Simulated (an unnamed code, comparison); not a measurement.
System: MoSe₂ (2H hexagonal), space group P6_3/mmc (No. 194).

Computed with the unnamed code: density functional and related methods for the ideal system with static nuclei, beside a published experiment.

The measurement: X-ray pair distribution function refinement; finely ground powder.

Settings: LDA: 420 eV, k mesh 9×9×2, own relaxed cell; PBE+D3(BJ): 420 eV, k mesh 9×9×2, own relaxed cell; PBE: 420 eV, k mesh 9×9×2, own relaxed cell; PBEsol: 420 eV, k mesh 9×9×2, own relaxed cell.

What does the calculation give for the lattice constant c (P6_3/mmc, standard setting) by several levels of theory beside the measured value? The cases: LDA; PBE+D3(BJ); PBE; PBEsol.

The measured value is 12.9255 Å. About equally near: LDA; PBEsol; PBE+D3(BJ). From nearest to farthest: LDA 12.74 (−1.4 %); PBEsol 13.11 (+1.4 %); PBE+D3(BJ) 12.73 (−1.5 %); PBE 15.17 (+17 %) (values in Å). The measurement lies within the span of the levels: LDA falls short and PBE overshoots, the usual pattern of over- and underbinding; PBE lacks the dispersion attraction, which the corrected levels supply.

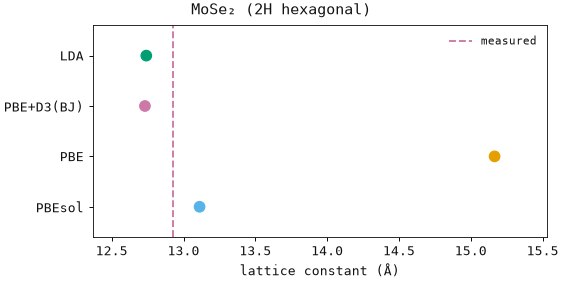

Keep in mind: about the measurement: from PDF fit; sample contains dilute intrinsic defects; about the measurement and the calculation: same stacking-axis lattice constant of the 2H phase; measured at 300 K, computed with static nuclei; runs made as convergence tests (coarser mesh, lower cutoff, thinner slab) are left out here.

Notes kept with the whole set of runs made for this paper; some concern runs or levels that aren't shown here:
- Warning in the output of PBE+D3(BJ), cutoff lowered to 240 eV probe on 6×6×2, PBE+D3(BJ), cutoff lowered to 240 eV prerelax on 9×9×2, PBE+D3(BJ), cutoff lowered to 240 eV relax on 9×9×2: Warning: basis.ecutwfc = 240 eV is below the records' recommended 420 eV, and the density's cutoff is lower with it unless basis.ecutrho_ratio is high enough to keep the records' density cutoff: compare with a run at a higher cutoff
- The levels marked 'coarse k mesh' or 'cutoff lowered' are unconverged on purpose, to show what the saving costs.
- The runs used are flagged as follows: the cutoff lies below the one recommended for the datasets (PBE+D3(BJ), cutoff lowered to 240 eV probe on 6×6×2, PBE+D3(BJ), cutoff lowered to 240 eV prerelax on 9×9×2, PBE+D3(BJ), cutoff lowered to 240 eV relax on 9×9×2).
- A check of the database entry that serves as start cell says: ideal inner coordinates, not refined. It is no reference to that extent; relaxed levels don't depend on it.

Wall-clock times with 6 atoms in the input, where recorded: PBEsol single point, 0.64 s on 4 threads; PBEsol cell relaxation (2 runs), 1.9 to 4.5 s each on 4 threads; PBE+D3(BJ) single point (3 runs), 2 to 5.2 s each on one thread; PBE+D3(BJ) cell relaxation (7 runs), 10 to 61 s each on one thread; LDA cell relaxation, 63 s on 2 threads; PBE cell relaxation, 3.1 min on 2 threads. They ran on various AMD EPYC, Arm Neoverse and Intel Xeon processors. Launch command of the longest: `dft run input.yaml --threads 2 --pin off --max-ram 5120MiB --backend cpu --events-out ev --progress --plain --runs-dir out`. The times give a sense of scale, and aren't a controlled comparison. The hosts were shared, so the times are rough. The unnamed code was a development build.
